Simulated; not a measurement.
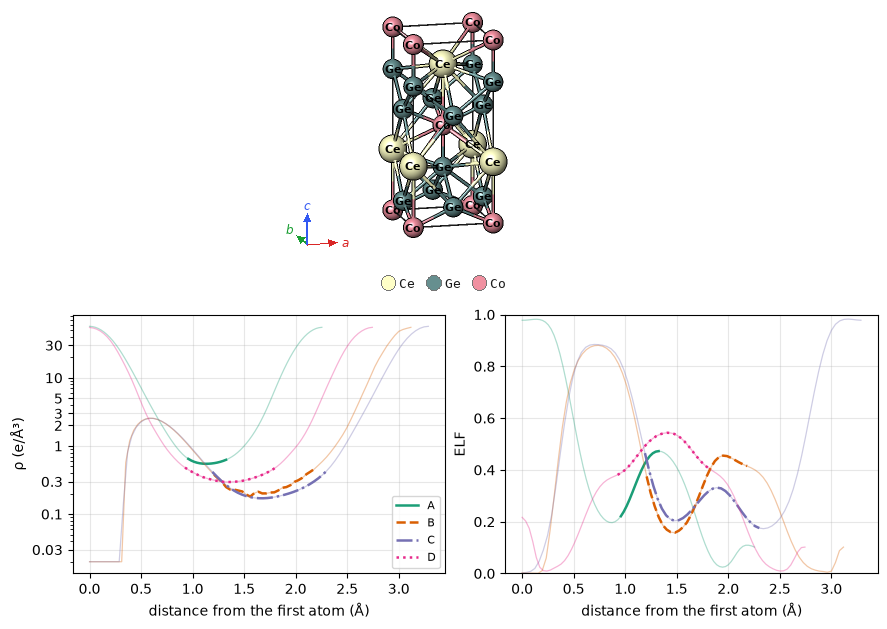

*CeCoGe3. Valence charge density (pseudo) and ELF along straight lines between neighbouring atoms. Thin, pale parts lie inside the atomic spheres. The structure is drawn too.*

Space group I4mm; the SCF solution may not be the lowest one; no Hubbard U on the f states and no spin–orbit coupling; the program warned that a starting moment wasn't kept; spin-polarised.

Computed with an electronic-structure code, Kohn-Sham DFT of a periodic cell, PBE, built-in PAW.

The density is the valence pseudo-density of a PAW calculation; it isn't the true density close to the nuclei.

**Which curve belongs to which contact (Ce–Co, Ce–Ge, Co–Ge and Ge–Ge)? The first atom named is at distance zero.**

Curve A: Co–Ge (2.25 Å): the density is about 0.55 e/Å³ at the midpoint; the ELF is about 0.35 at the midpoint. Curve B: Ce–Ge (3.12 Å): ρ at the midpoint is about 0.18 e/Å³; the ELF is about 0.20 at the midpoint; no shared electron pair shows on this line. Curve C: Ce–Co (3.29 Å): the density is about 0.17 e/Å³ at the midpoint; the ELF is about 0.25 at the midpoint; no shared electron pair shows on this line. Curve D: Ge–Ge (2.74 Å): the density is about 0.3 e/Å³ at the midpoint; the ELF reaches about 0.55 near the midpoint.

Time and hardware: the PBE single point behind this (5 atoms in its input) took 76 s of wall time on 2 threads of Intel Xeon Platinum 8175M (Skylake/Cascade Lake), with a peak memory of 0.76 GiB. Launch command: `dft run input.yaml --threads 2 --pin off --max-ram 5632MiB --backend cpu --events-out ev --progress --plain --runs-dir out`. The host was shared, so the time is rough. The program was a development build.
